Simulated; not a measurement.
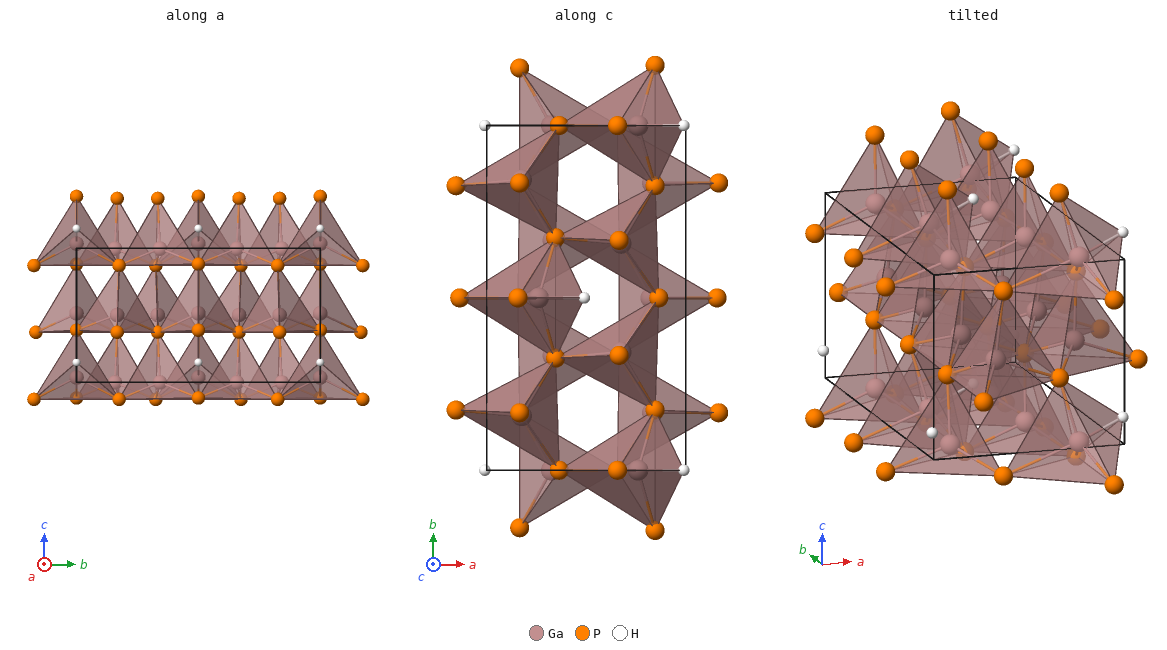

We look at a polyhedral model of the crystal along the a axis, along the c axis and slightly off an axis. Atoms at the boundary of the conventional unit cell (the box) are drawn once for each face, edge or corner they touch. A few atoms beyond the faces are included. Cell: a = 6.722 Å, b = 11.643 Å, c = 6.394 Å, α = 90.00°, β = 90.00°, γ = 90.00°.

In words:

Chemical formula Ga6P6H. It belongs to space group Cm (No. 8) and has a base-centred monoclinic lattice. There are 26 atoms in the cell: 12 Ga, 12 P, 2 H. The P atoms are each bonded to four Ga in a distorted tetrahedral arrangement at about 2.4 to 2.8 Å. H is coordinated by one Ga at about 1.7 Å. With all contacts inside bonding distance counted, the coordination numbers are Ga 4 to 5 (mean 4.2). The bonds build a three-dimensional framework.

The starting point was a structure listed in the Materials Project, repeated into a supercell with a point defect put in. Later steps of the study changed the cell or its atoms. It was run through an electronic-structure code as a DFT input.

The PBE path search behind this (13 atoms in its input) took 4 min of wall time on 4 threads of Arm Neoverse V1, with a peak memory of 1.3 GiB. Command: `dft run input.yaml --threads 4 --pin off --max-ram 10240MiB --backend cpu --events-out ev --progress --plain --runs-dir out`. The host was shared with other jobs. The program was a development build.
